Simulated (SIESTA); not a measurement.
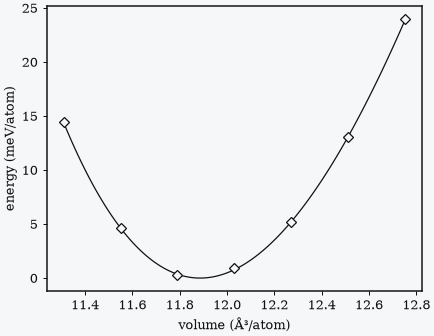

The picture above shows the energy against volume for AlCu₃, space group Pm-3m (No. 221).

The given structure:
```
Cu Al
1.0
     3.63738    0.00000    0.00000
     0.00000    3.63738    0.00000
     0.00000    0.00000    3.63738
Cu Al
3 1
Direct
  0.00000 0.50000 0.50000
  0.50000 0.00000 0.50000
  0.50000 0.50000 0.00000
  0.00000 0.00000 0.00000
```

How it was computed, with SIESTA 5.4.2: DFT in numerical atomic orbitals with pseudopotentials, no spin polarisation; energies at scaled volumes of the given cell, shape and fractions fixed, counted from the fit's minimum, third-order Birch-Murnaghan fit. Level: PBEsol.

- k mesh: 7×7×7
- occupations: Fermi–Dirac
- smearing width: 0.05 eV
- potentials: PseudoDojo 0.4 standard, converted to PSML, two zetas on semicore shells
- program settings: basis DZP, mesh cutoff 800 Ry

This calculation gives: equilibrium volume 11.89 Å³/atom and bulk modulus 145 GPa.

Now Al is replaced by Pd on all its sites, which gives Cu₃Pd in the same structure. How do these quantities change?

The equilibrium volume rises from 11.89 to 12.24 Å³/atom (+2.9 %) and the bulk modulus rises from 145 to 176 GPa (+21 %).

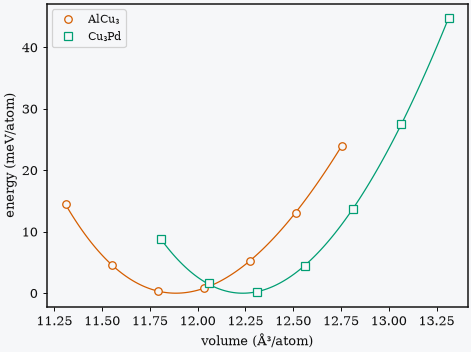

The two results together.

For both, limits of the calculation: mulliken charges of long orbitals; short basis over semicore shells.

V0 and the bulk modulus come from third-order Birch–Murnaghan fits.

Of two timed runs behind this (PBEsol equation of state; inputs of 4 atoms), the shorter took 17 min of wall time and the longer 24 min, on one thread of AMD EPYC 7R43 (Zen 3) or Arm Neoverse V1. The hosts were shared, so the times are rough.
